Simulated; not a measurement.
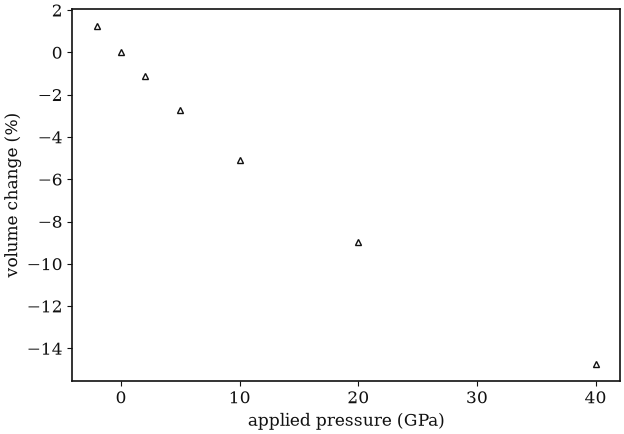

How it was computed, with an electronic-structure code: volume, enthalpy and cell of a crystal along a series of hydrostatic pressures at zero temperature, keeping its symmetry; changes are against the given cell; the k mesh follows the cell and the gap; plane waves with PAW datasets, Γ-centred k mesh. Level: PBEsol, no spin polarisation.

wave cutoff 420 eV; occupations Gaussian; k mesh at zero pressure 20×20×20; smearing width at zero pressure 0.1 eV.

Cell as given: a = 2.520 Å, b = 2.520 Å, c = 2.520 Å, α = 60.00°, β = 60.00°, γ = 60.00°; 1 atom.

Volume change against applied pressure for Cu, space group Fm-3m (No. 225).

The volume change falls from 1.25 % at applied pressure −2 GPa to −14.74 % at 40 GPa. The solid is metallic at every point.

Time and hardware: 7 timed runs behind this took 9.4 to 16 s of wall time each (median 13 s), on one thread of Arm Neoverse V1 or Intel Xeon Platinum 8259CL (Skylake/Cascade Lake). The hosts were shared, so the times are rough. The program was a development build.
